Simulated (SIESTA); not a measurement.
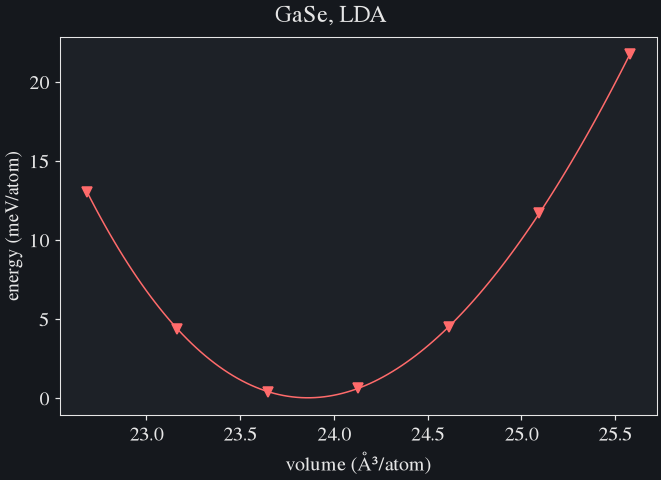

The figure shows the energy against volume for GaSe, space group P6_3/mmc (No. 194).

Starting cell:
```
CELL_PARAMETERS angstrom
3.74200 0.00000 0.00000
-1.87100 3.24067 0.00000
0.00000 0.00000 15.91900
ATOMIC_POSITIONS crystal
Se 0.66667 0.33333 0.40000
Se 0.33333 0.66667 0.90000
Se 0.66667 0.33333 0.10000
Se 0.33333 0.66667 0.60000
Ga 0.66667 0.33333 0.82300
Ga 0.33333 0.66667 0.32300
Ga 0.66667 0.33333 0.67700
Ga 0.33333 0.66667 0.17700
```

Calculation (SIESTA 5.4.2): DFT in numerical atomic orbitals with pseudopotentials, no spin polarisation; energies at scaled volumes of the given cell, shape and fractions fixed, counted from the fit's minimum, third-order Birch-Murnaghan fit. Level: LDA.

```csv
setting,value
k mesh,6×6×2
occupations,Fermi–Dirac
smearing width,0.05 eV
potentials,"PseudoDojo 0.4 standard, converted to PSML, two zetas on semicore shells"
program settings,"basis DZP, mesh cutoff 800 Ry"
```

This calculation gives: equilibrium volume 23.86 Å³/atom and bulk modulus 64.8 GPa.

Now the level changes from LDA to PBEsol. Predict the effect.

The equilibrium volume rises from 23.86 to 24.63 Å³/atom (+3.2 %) and the bulk modulus falls from 64.8 to 59.0 GPa (−9.0 %).

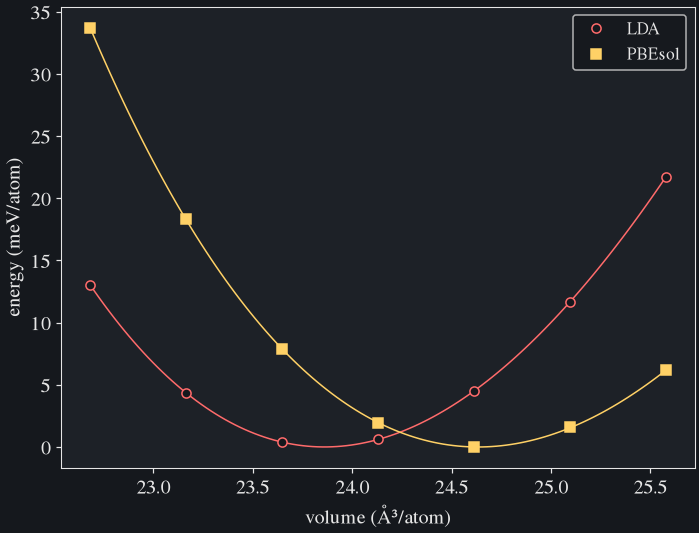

The two results together.

For both, limits of the calculation: mulliken charges of long orbitals; the atomic fractions, and in a volume scan the shape, are frozen while scaling, which makes layered, chain and framework solids too stiff.

V0 and the bulk modulus come from third-order Birch–Murnaghan fits.

Wall times with 8 atoms in the input: LDA single point (7 runs), 3.9 to 4.3 min each; PBEsol single point (7 runs), 4 to 4.5 min each; LDA equation of state, 29 min; PBEsol equation of state, 29 min. They ran on one thread of Arm Neoverse V1. This isn't a like-for-like benchmark. The hosts were shared with other jobs, which can slow a run.
